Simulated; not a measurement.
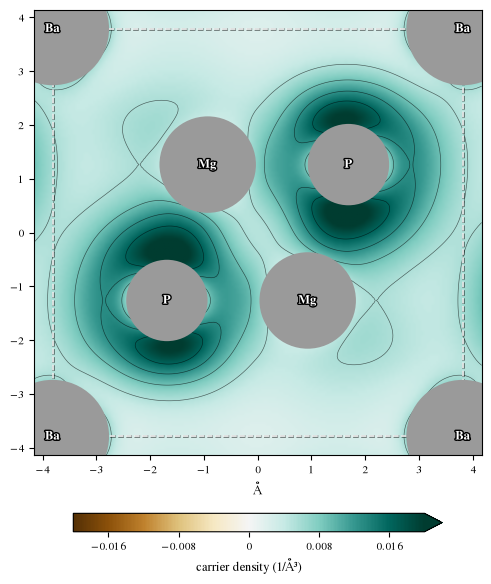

Figure. BaMg₂P₂. Where the hole sits when 0.5 electron is taken from the 5-atom cell of the calculation (uniform compensating background, atoms fixed); the change of density for each carrier, counted positive where the carrier is: a map on the (110) plane of the conventional cell, with grey discs over the atomic cores. Cores are masked to 1.0 Å (Ba), 0.9 Å (Mg) and 0.8 Å (P).

Space group P-3m1. The cell comes from a database of computed structures, not from a measurement.

All numbers below come from an electronic-structure code, DFT PBEsol, scalar-relativistic, plane waves, PAW.

The plotted fields are those of the smooth pseudo-waves, so they aren't physical inside the PAW spheres.

```yaml
crystal:
  lattice:
    - [4.37428, 0.00000, 0.00000]
    - [-2.18714, 3.78824, 0.00000]
    - [0.00000, 0.00000, 7.62669]
  atoms:
    - { symbol: Ba, position: [0.00000, 0.00000, 0.00000] }
    - { symbol: Mg, position: [0.66667, 0.33333, 0.37814] }
    - { symbol: Mg, position: [0.33333, 0.66667, 0.62186] }
    - { symbol: P, position: [0.66667, 0.33333, 0.72125] }
    - { symbol: P, position: [0.33333, 0.66667, 0.27875] }
```

Question: Describe the change of density.

Answer: Summed over atomic cells sized by the Bader volumes, the hole divides as P about 80 %, Ba about 15 % and Mg little; the most favoured element is P, which fills 65 % of the volume.
Over the whole cell, outside the cores, it is densest 0.9 Å from a phosphorus nucleus.
The counter-flow of charge adds up to under 0.1 e for each carrier.
These are shares of the net change, screening included; the states that take the carrier can be more concentrated.
This is very heavy doping, far beyond the dilute limit.

Run times: 15 s (hole) and 15 s (base cell), on 2 threads of Intel(R) Xeon(R) 6975P-C (Granite Rapids) (shared host).
